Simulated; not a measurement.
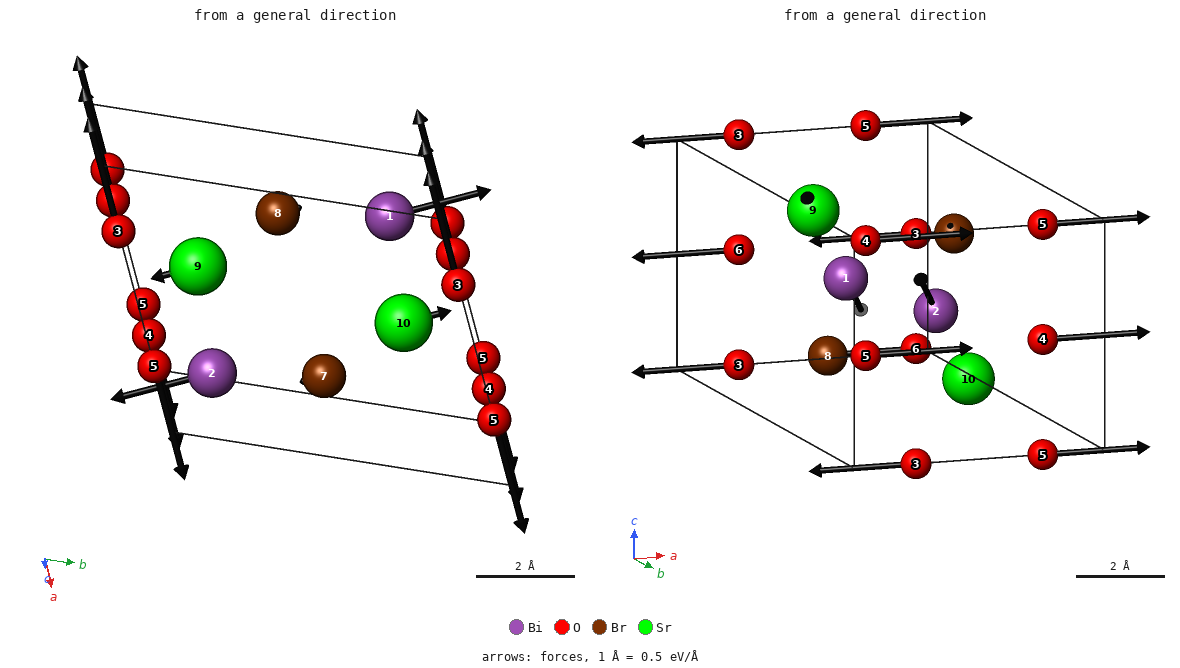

A spheres-only rendering, viewed from two general directions. The box is the simulation cell; atoms on or close to its faces, edges and corners are drawn wherever they repeat. The arrows are the computed forces on the atoms.

System: SrBiBrO2. Calculation details: DFT, PAW plane waves, PBEsol; plane waves to 420 eV, a 5×5×5 grid in reciprocal space, Gaussian smearing of 0.17 eV, no spin polarisation.

Question: Is the structure at a minimum of the energy?

Answer: No. The atoms still feel forces of up to about 1.1 eV/Å, far above a usual threshold of 0.01 to 0.03 eV/Å.

Question: Where is the maximum force, and how large is it?

Answer: All O atoms, about 1.1 eV/Å.

Provenance: a structure as deposited in the Crystallography Open Database, scaled to 101.5 % of the listed volume; not relaxed. It was run through an electronic-structure code as a DFT input.

The run behind this (10 atoms in its input) took 97 s (wall time) on one thread (processor not recorded). The program was a development build.
